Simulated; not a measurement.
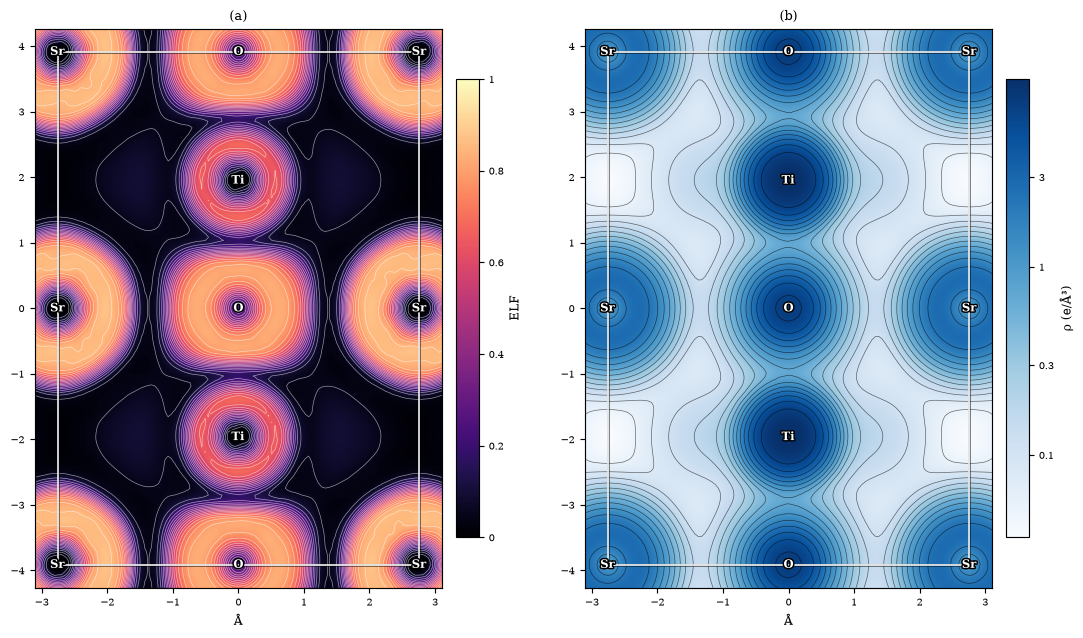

Figure 1: SrTiO$_{3}$. (a) ELF; (b) valence pseudo-density on the (010) plane of the conventional cell.

Space group I4/mcm; a cell that goes back to a database of computed crystals (as listed there, or changed since), not necessarily the ambient phase; started from the database structure prototype, which need not be the ambient phase; computed without spin polarisation.

The calculation used an electronic-structure code, DFT, r2SCAN, plane waves, PAW.

The density is the valence pseudo-density of a PAW calculation; it isn't the true density close to the nuclei.

Read the bonding off the picture.

Answer.
- Atoms in the plane: Sr, Ti and O.
- Ti–O (1.96 Å): ρ at the midpoint is about 0.7 e/Å³; the ELF peaks at about 0.80 in the valence shell of O, 0.6 Å from its nucleus, and is about 0.20 at the midpoint: no localised pair shows between them.
- Sr–O (2.76 Å): the density is about 0.14 e/Å³ at the midpoint; the ELF is about 0.05 at the midpoint: a largely ionic contact.
- Between the atoms the lowest density in this plane is 0.04 e/Å³.
- The features right at Sr and Ti lie inside the PAW spheres, where the map follows smoothed inner orbitals and isn't to be read closely.

Metal or insulator at this level of theory?

Answer. It is gapped, with a Kohn–Sham gap of 2.3 eV at the computed k-points (the band edges may lie off the mesh, which would make the gap smaller).

The r2SCAN single point behind this (10 atoms in its input) needed 6.7 s (wall time) on 4 threads of Arm Neoverse V2, with a peak memory of 0.91 GiB. Launch command: `dft run input.yaml --threads 4 --pin off --max-ram 6451MiB --backend cpu --events-out ev --progress --plain --runs-dir out`. The host was shared with other jobs. The program was a development build.
